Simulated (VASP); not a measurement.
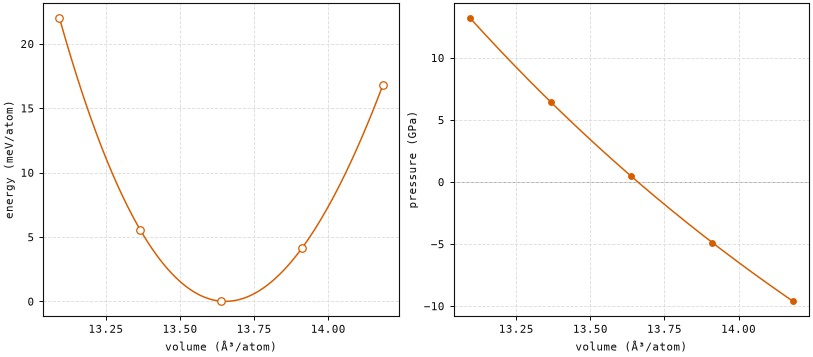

Energy and pressure against volume for Rh, space group Fm-3m (No. 225).

A third-order Birch–Murnaghan fit gives V0 = 13.65 Å³/atom, B0 = 282 GPa and B′ = 5.2. The energy is 21.99 meV/atom at volume 13.09 Å³/atom and 16.79 meV/atom at 14.18 Å³/atom; the lowest computed point is at volume 13.64 Å³/atom (0.01 meV/atom), and no other minimum shows among the points. The pressure falls from 13.23 GPa at volume 13.09 Å³/atom to −9.63 GPa at 14.18 Å³/atom, and changes sign near 13.66 Å³/atom.

Computed with VASP 6.6.1: plane-wave DFT, no spin polarisation; energies at scaled volumes of the given cell, shape and fractions fixed, counted from the fit's minimum, third-order Birch-Murnaghan fit. Level: PBE with D3(BJ).

| setting | value |
| --- | --- |
| k mesh | 10×10×10 |
| occupations | Fermi–Dirac |
| smearing width | 0.05 eV |
| potentials | VASP PAW PBE potentials, recommended |
| wave cutoff | 520 eV |

Cell as given: a = 2.682 Å, b = 2.682 Å, c = 2.682 Å, α = 60.00°, β = 60.00°, γ = 60.00°; 1 atom.

Cost: 4 timed runs behind this (PBE+D3(BJ) equation of state) took 6.5 to 34 s of wall time each, on one MPI rank of Intel Xeon Platinum 8259CL (Skylake/Cascade Lake). Launch command: `mpirun -np 1 vasp_std > vasp.out`. The hosts were shared, so the times are rough.
